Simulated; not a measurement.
```
CELL_PARAMETERS angstrom
2.47067 0.00000 0.00000
-1.23534 2.13966 0.00000
0.00000 0.00000 4.03602
ATOMIC_POSITIONS crystal
Co 0.33333 0.66667 0.74014
Co 0.66667 0.33333 0.25986
```

Space group P-3m1; a structure from a database of computed crystals, not necessarily the ambient phase; not relaxed (largest force 0.6 eV/Å); computed pressure about 5 GPa in this cell; spin-polarised.

Method: Kohn-Sham DFT of a periodic cell, PBE, built-in PAW.

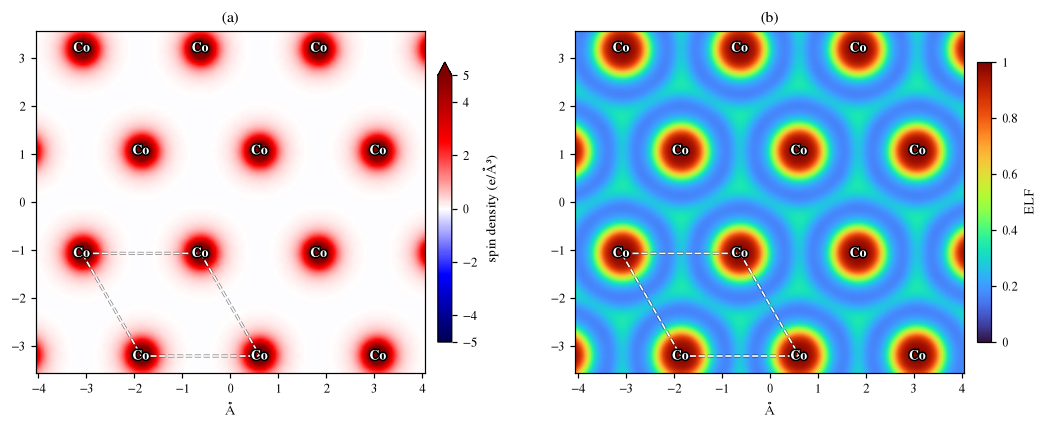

Co. (a) spin density; (b) ELF on the (001) plane of the conventional cell.

The density is the valence pseudo-density of a PAW calculation; it isn't the true density close to the nuclei.

Interpret the plot.

Answer.
- The section cuts through Co sites.
- Co–Co (2.47 Å): the ELF is about 0.25 at the midpoint: no localised pair shows between them.
- The features right at Co lie inside the PAW spheres, where the map follows smoothed inner orbitals and isn't to be read closely.
- The spin density sits on Co: +1.7 μB (×2) in one cell of 2 atoms: parallel moments (a ferromagnetic arrangement) in this solution. The cell of the calculation (2 atoms) carries 3.2 μB of net spin moment.

Time and hardware: the PBE single point behind this (2 atoms in its input) took 9.4 s of wall time on 2 threads of Intel Xeon at 2.7 GHz, with a peak memory of 0.42 GiB. The command was `dft run input.yaml --threads 2 --pin off --max-ram 5120MiB --backend cpu --events-out ev --progress --plain --runs-dir out`. The host was shared, and the program was a development build.
